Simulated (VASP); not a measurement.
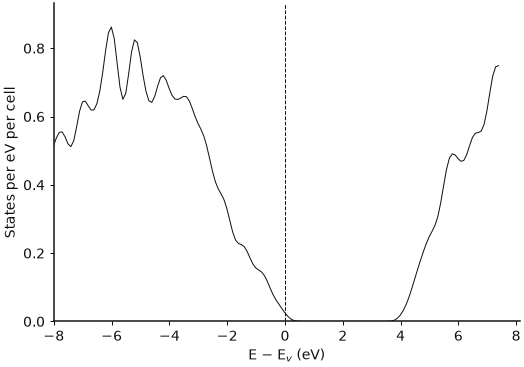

Density of states. Energies are counted from the top of the valence band. The DOS curve is built from the levels of the k mesh with Gaussians 0.55 eV wide, which also blur the band edges; ripples of that width can come from the mesh.

System: diamond-type C, space group Fd-3m, 2 atoms in the primitive cell.

Space group Fd-3m:1 (No. 227). a = 3.555 Å, b = 3.555 Å, c = 3.555 Å, α = 90.00°, β = 90.00°, γ = 90.00°
```
atom  site  symmetry       x       y       z
   C    8b      -43m  0.0000  0.0000  0.5000
```

VASP 6.6.1; LDA, VASP PAW LDA potentials, release 64 (C), no spin polarisation, no spin-orbit coupling, 14×14×14 k mesh, 520 eV cutoff, Gaussian smearing of 0.03 eV.

Metal or insulator, going by the density of states?

There is a gap; over the k points computed it is 4.12 eV (indirect; the smallest direct gap on the k mesh is 5.57 eV).

LDA, GGA and most meta-GGA functionals understate gaps. The cell is at −7 GPa in this functional. Diamond is metastable; the stable form of carbon is graphite. The cell was derived from a database entry in an earlier step, so it needn't be the measured one.

The LDA band structure behind this (2 atoms in its input) took 7.4 s (wall time) on one MPI rank of Intel Xeon 6975P-C (Granite Rapids). The command was `mpirun -np 1 vasp_std > vasp.out`. The host was shared, so the time is rough.
